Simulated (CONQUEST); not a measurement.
## Energy of Ti along an even scaling of the cell

System: Ti (4 atoms in the cell).
Method: Kohn-Sham DFT of a periodic cell, PBE, PseudoDojo NC PBE, no spin polarisation (CONQUEST 1.3).

The 7 runs differ only in the geometry, by an even scaling of the cell at fixed fractional positions. The structure derives from an entry of the Crystallography Open Database.

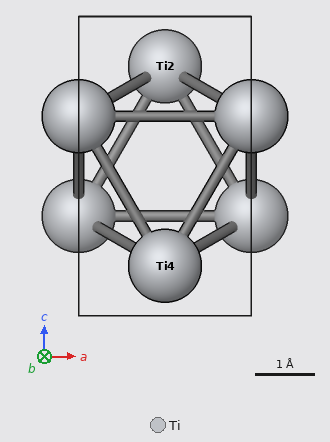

Figure 1. The structure of run 4 (ball-and-stick view of the cell of the calculation, along the b axis; atoms are numbered from 1 in the order of the input).

## Input of run 4
```
IO.Title Ti
IO.Coordinates coords.dat
IO.FractionalAtomicCoords T
IO.Iprint 2
IO.Iprint_init 1
General.NumberOfSpecies 1
General.PseudopotentialType hamann
AtomMove.TypeOfRun static
AtomMove.FullStress T
Grid.PointsAlongX 32
Grid.PointsAlongY 60
Grid.PointsAlongZ 60
DM.SolutionMethod diagon
Diag.MPMesh T
Diag.GammaCentred T
Diag.MPMeshX 9
Diag.MPMeshY 6
Diag.MPMeshZ 5
Diag.kT 0.00183747
minE.SCTolerance 1e-6
SC.MaxIters 100
IO.AtomChargeOutput T
%block ChemicalSpeciesLabel
1 47.880 Ti
%endblock
```

Command:
```bash
OMP_NUM_THREADS=1 Conquest
```

Lattice vectors (Å) and fractional positions of run 4:
```
   2.950000    0.000000    0.000000
   0.000000    4.680000    0.000000
   0.000000    0.000000    5.109550
Ti  0.000000  0.750000  0.333333
Ti  0.500000  0.750000  0.833333
Ti  0.000000  0.250000  0.666667
Ti  0.500000  0.250000  0.166667
```

Run 5 has the same physical settings and fractional positions; its lattice vectors (Å) are:
```
   2.969537    0.000000    0.000000
   0.000000    4.710994    0.000000
   0.000000    0.000000    5.143389
```

## Results, with one run withheld

```tsv
run	volume per atom (Å³)	free energy per atom, from the lowest run given (meV)	pressure (GPa)
1	16.577	23.07	7.50
2	16.930	9.71	4.72
3	17.283	2.18	2.19
4	17.636	0.00	−0.16
5	17.988	?	?
6	18.341	9.89	−4.23
7	18.694	21.13	−5.94
```

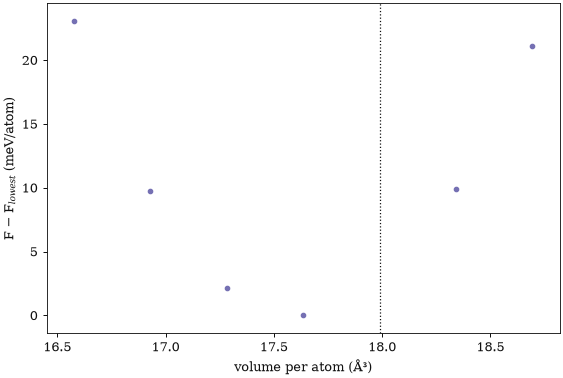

Figure 2. Free energy per atom of the runs given; the dotted line marks run 5.

What should run 5 give?

A cubic polynomial in V^(−2/3) (the Birch–Murnaghan form), fitted to the 6 runs given, misses them by at most 0.01 meV per atom. With x = V^(−2/3) − 0.14807 Å⁻², it reads F = 0.069457 + 425.78 x + 6.2938e+05 x² − 1.0932e+06 x³ (meV per atom). At run 5 it gives 2.71 meV per atom, and the run itself gives 2.71. The slope of the fit gives a pressure −dF/dV of −2.27 GPa there, and the run prints −2.30 GPa. The fit has its minimum at 17.611 Å³ per atom, where V d²F/dV² gives 111 GPa. Cell shape and fractional positions are held, so this is the stiffness under even scaling; the relaxed bulk modulus wasn't computed.

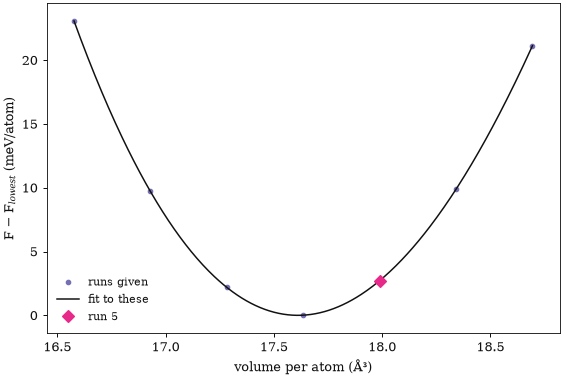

Figure 3. The fit and the withheld run.

## Some lines of the output (run 5)
```
[...]
          DFT Total Energy                 :      -237.395057795967261 Ha
          Free Energy (E-TS)               :      -237.396880272053835 Ha
          DFT Total Energy                 :      -237.395672178509756 Ha
          Free Energy (E-TS)               :      -237.396859955757947 Ha
          DFT Total Energy                 :      -237.395672535194251 Ha
          Free Energy (E-TS)               :      -237.396859364346113 Ha
          DFT Total Energy                 :      -237.395677118154708 Ha
          Free Energy (E-TS)               :      -237.396859461460252 Ha
          DFT Total Energy                 :      -237.395676370919119 Ha
          Free Energy (E-TS)               :      -237.396858593135647 Ha
          DFT Total Energy                 :      -237.395675964783521 Ha
      | Free Energy as E-TS      =      -237.396858593135647 Ha
      |* DFT total energy        =      -237.395675964783521 Ha
    force: Average pressure:     -2.29818334 GPa
```

Notes: With a small basis of atomic orbitals these values can differ much from converged plane-wave results.

Time and hardware: 7 timed runs behind this (PBE equation of state) took 1.8 to 2.2 min of wall time each (median 1.9 min), on one thread of Intel Xeon 6975P-C (Granite Rapids). The hosts were shared with other jobs, which can slow a run.
